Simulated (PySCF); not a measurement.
## Si: 7 runs along one coordinate

System: Si (Fd-3m, 2 atoms in the cell).
Method: Kohn-Sham DFT of a periodic cell in Gaussian orbitals, PBEsol, DZVP-MOLOPT-SR/GTH-PBE, no spin polarisation (PySCF 2.14.0).

The 7 runs differ only in the geometry, by an even scaling of the cell at fixed fractional positions. The structure derives from a Materials Project entry.

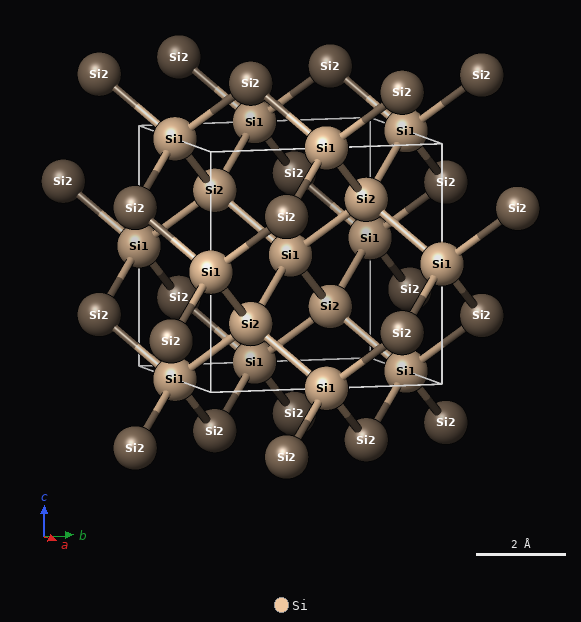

Figure 1. The structure of run 4 (ball-and-stick view of the cell 4 times as large as that of the calculation, set on its symmetry axes, seen slightly off an axis; neighbours outside the cell are drawn fainter; atoms are numbered from 1 in the order of the input). An atom can appear more than once, as a periodic image.

### Input of run 4
```python
import json
import numpy as np
from pyscf.pbc import gto, scf, dft, df
from pyscf.pbc.tools import pyscf_ase
from ase import Atoms

atoms = Atoms(['Si', 'Si'],
              cell=[[0.0, 2.7218511865, 2.7218511865], [2.7218511865, 0.0, 2.7218511865], [2.7218511865, 2.7218511865, 0.0]],
              scaled_positions=[[0.5, 0.5, 0.5], [0.75, 0.75, 0.75]],
              pbc=True)
cell = pyscf_ase.cell_from_ase(atoms)
cell.basis = 'DZVP-MOLOPT-SR-GTH-q4'
cell.pseudo = 'GTH-PBE-q4'
cell.ke_cutoff = 50  # hartree
cell.exp_to_discard = 0.02
cell.precision = 1e-08
cell.max_memory = 5880  # MB
cell.verbose = 4
cell.build()

res = {}
kpts = cell.make_kpts([6, 6, 6])
mf = dft.KRKS(cell, kpts, xc='pbesol')
mf = mf.multigrid_numint()
mf = mf.smearing(sigma=0.00183747, method='fermi')  # hartree
mf.conv_tol = 1e-07
mf.max_cycle = 60

atoms.calc = pyscf_ase.PySCF(method=mf)
print('ASE energy = %.8f eV' % atoms.get_potential_energy())
mf = atoms.calc.method_scan
res.update(converged=bool(mf.converged), e_tot=mf.e_tot, nelec=cell.nelectron, nao=cell.nao, mesh=list(map(int, cell.mesh)), a=cell.lattice_vectors().tolist(), coords=cell.atom_coords().tolist(),
           mo_energy=[np.real(x).tolist() for x in mf.mo_energy], mo_occ=[np.real(x).tolist() for x in mf.mo_occ])
res.update(e_free=mf.e_free, e_zero=mf.e_zero)
res.update(kpts=cell.get_scaled_kpts(kpts).tolist())
res['parts'] = {k: float(np.real(v)) for k, v in mf.scf_summary.items() if np.isscalar(v)}
json.dump(res, open('results.json', 'w'))
if not mf.converged:
    raise SystemExit('SCF not converged')

print('levels (eV)')
for i, kp in enumerate(res['kpts'][:40]):
    print('k %7.4f %7.4f %7.4f  ' % tuple(kp), ' '.join('%.3f' % (x * 27.211386) for x in res['mo_energy'][i][:9]))

# Mulliken populations
dm, s = np.asarray(mf.make_rdm1()), np.asarray(mf.get_ovlp())
sites = cell.aoslice_by_atom()[:, 2:]
tot = np.einsum('kij,kji->i', dm, s).real / len(kpts)
res['mulliken'] = [cell.atom_charge(i) - tot[a0:a1].sum() for i, (a0, a1) in enumerate(sites)]
print('Mulliken charges', np.round(res['mulliken'], 5))
res['done'] = True
json.dump(res, open('results.json', 'w'))
```

Command:
```bash
OMP_NUM_THREADS=4 python -u run.py > log
```

Lattice vectors (Å) and fractional positions of run 4:
```
   0.000000    2.721851    2.721851
   2.721851    0.000000    2.721851
   2.721851    2.721851    0.000000
Si  0.500000  0.500000  0.500000
Si  0.750000  0.750000  0.750000
```

Run 3 has the same physical settings and fractional positions; its lattice vectors (Å) are:
```
   0.000000    2.703583    2.703583
   2.703583    0.000000    2.703583
   2.703583    2.703583    0.000000
```

### Results, with one run withheld

| run | volume per atom (Å³) | free energy per atom, from the lowest run given (meV) | gap on the mesh (eV) |
| --- | --- | --- | --- |
| 1 | 18.955 | 27.57 | 0.52 |
| 2 | 19.358 | 12.73 | 0.56 |
| 3 | 19.761 | ? | ? |
| 4 | 20.165 | 0.00 | 0.65 |
| 5 | 20.568 | 1.04 | 0.69 |
| 6 | 20.971 | 6.37 | 0.72 |
| 7 | 21.375 | 15.58 | 0.74 |

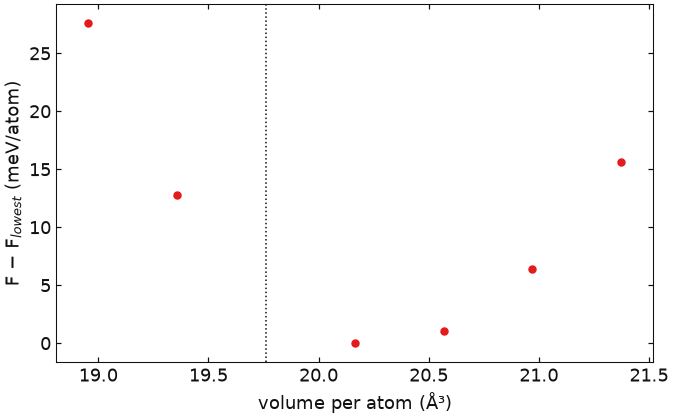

Figure 2. Free energy per atom of the runs given; the dotted line marks run 3.

What should run 3 give?

A cubic polynomial in V^(−2/3) (the Birch–Murnaghan form), fitted to the 6 runs given, misses them by at most 0.01 meV per atom. With x = V^(−2/3) − 0.13482 Å⁻², it reads F = −0.089545 + 466.08 x + 7.2705e+05 x² + 5.1665e+05 x³ (meV per atom). At run 3 it gives 3.73 meV per atom, and the run itself gives 3.72. The fit has its minimum at 20.273 Å³ per atom, where V d²F/dV² gives 92.3 GPa: the bulk modulus at this level, since symmetry fixes the shape and the positions. The gap on the mesh goes, without turning, from 0.52 eV in run 1 to 0.74 eV in run 7; run 3 has 0.61 eV. These are gaps of this functional on this mesh, which can miss the band edges; they aren't the measured gap.

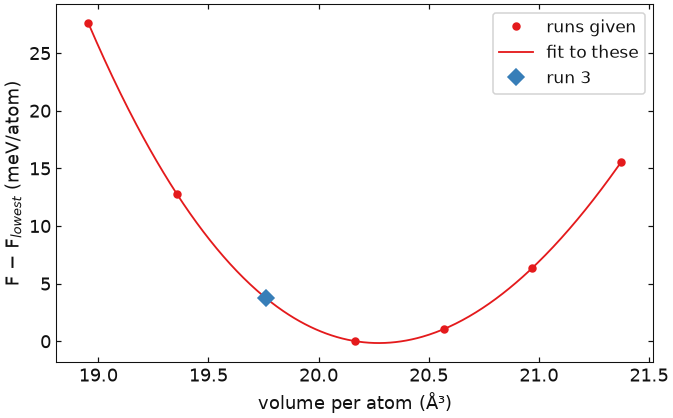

Figure 3. The fit and the withheld run.

### Output, shortened to warnings, some set-up lines, iterations and results (run 3)
```
[...]
cycle= 1 E= -7.85505421190165  delta_E= -0.0674  |g|= 0.288  |ddm|= 36.8
cycle= 2 E= -7.85528060283909  delta_E= -0.000226  |g|= 0.0664  |ddm|= 1.15
cycle= 3 E= -7.85530033206605  delta_E= -1.97e-05  |g|= 0.0029  |ddm|= 0.251
cycle= 4 E= -7.85530040944792  delta_E= -7.74e-08  |g|= 0.00015  |ddm|= 0.0103
    sigma = 0.00183747  Optimized mu = 0.244550357205  entropy = 0.00161438303448
nelec by numeric integration = 8.000000000000009
    Total E(T) = -7.85530040916741  Free energy = -7.8553033755478  E0 = -7.85530189235761
Extra cycle  E= -7.85530040916741  delta_E= 2.81e-10  |g|= 0.000149  |ddm|= 0.000624
converged SCF energy = -7.85530040916741
ASE energy = -213.75361174 eV
levels (eV)
k  0.0000  0.0000  0.0000   -5.707 6.379 6.379 6.379 8.943 8.943 8.943 9.990 14.747
k -0.0000 -0.0000  0.1667   -5.344 3.962 5.922 5.922 8.756 9.612 9.612 12.103 14.210
k -0.0000 -0.0000  0.3333   -4.310 0.962 5.370 5.370 8.146 9.914 9.914 15.247 15.247
k  0.0000  0.0000  0.5000   -3.325 -0.713 5.173 5.173 7.910 9.729 9.729 17.305 17.919
k -0.0000 -0.0000  0.6667   -4.310 0.962 5.370 5.370 8.146 9.914 9.914 15.247 15.247
k  0.0000  0.0000  0.8333   -5.344 3.962 5.922 5.922 8.756 9.612 9.612 12.103 14.210
k  0.0000  0.1667 -0.0000   -5.344 3.962 5.922 5.922 8.756 9.612 9.612 12.103 14.210
k -0.0000  0.1667  0.1667   -5.220 4.340 5.156 5.156 8.037 10.786 10.786 11.039 13.450
k -0.0000  0.1667  0.3333   -4.391 1.895 4.344 4.598 8.313 10.664 11.056 11.566 16.010
k  0.0000  0.1667  0.5000   -3.170 -0.324 3.543 4.574 8.388 10.566 11.104 13.284 17.415
k  0.0000  0.1667  0.6667   -3.566 0.291 3.260 5.067 8.818 10.594 10.680 14.269 14.413
k  0.0000  0.1667  0.8333   -4.747 2.626 3.897 5.816 9.450 9.969 10.254 12.582 13.078
k  0.0000  0.3333 -0.0000   -4.310 0.962 5.370 5.370 8.146 9.914 9.914 15.247 15.247
k  0.0000  0.3333  0.1667   -4.391 1.895 4.344 4.598 8.313 10.664 11.056 11.566 16.010
k -0.0000  0.3333  0.3333   -3.778 1.341 3.914 3.914 7.017 8.384 13.833 13.833 16.688
k  0.0000  0.3333  0.5000   -2.592 -0.234 2.644 3.777 7.351 9.138 14.099 14.164 17.655
k -0.0000  0.3333  0.6667   -2.383 -0.450 1.834 4.230 7.868 12.478 13.056 13.697 14.207
k -0.0000  0.3333  0.8333   -3.566 0.291 3.260 5.067 8.818 10.594 10.680 14.269 14.413
k -0.0000  0.5000  0.0000   -3.325 -0.713 5.173 5.173 7.910 9.729 9.729 17.305 17.919
k -0.0000  0.5000  0.1667   -3.170 -0.324 3.543 4.574 8.388 10.566 11.104 13.284 17.415
k -0.0000  0.5000  0.3333   -2.592 -0.234 2.644 3.777 7.351 9.138 14.099 14.164 17.655
k  0.0000  0.5000  0.5000   -1.503 -1.503 3.474 3.474 6.986 6.986 16.803 16.803 18.088
k -0.0000  0.5000  0.6667   -2.592 -0.234 2.644 3.777 7.351 9.138 14.099 14.164 17.655
k  0.0000  0.5000  0.8333   -3.170 -0.324 3.543 4.574 8.388 10.566 11.104 13.284 17.415
k  0.0000  0.6667 -0.0000   -4.310 0.962 5.370 5.370 8.146 9.914 9.914 15.247 15.247
k -0.0000  0.6667  0.1667   -3.566 0.291 3.260 5.067 8.818 10.594 10.680 14.269 14.413
k  0.0000  0.6667  0.3333   -2.383 -0.450 1.834 4.230 7.868 12.478 13.056 13.697 14.207
[...]
```

Timing: 7 timed runs behind this (inputs of 2 atoms) took 70 s to 2 min of wall time each (median 81 s), on 4 threads of AMD EPYC (Zen 3). The hosts were shared with other jobs.
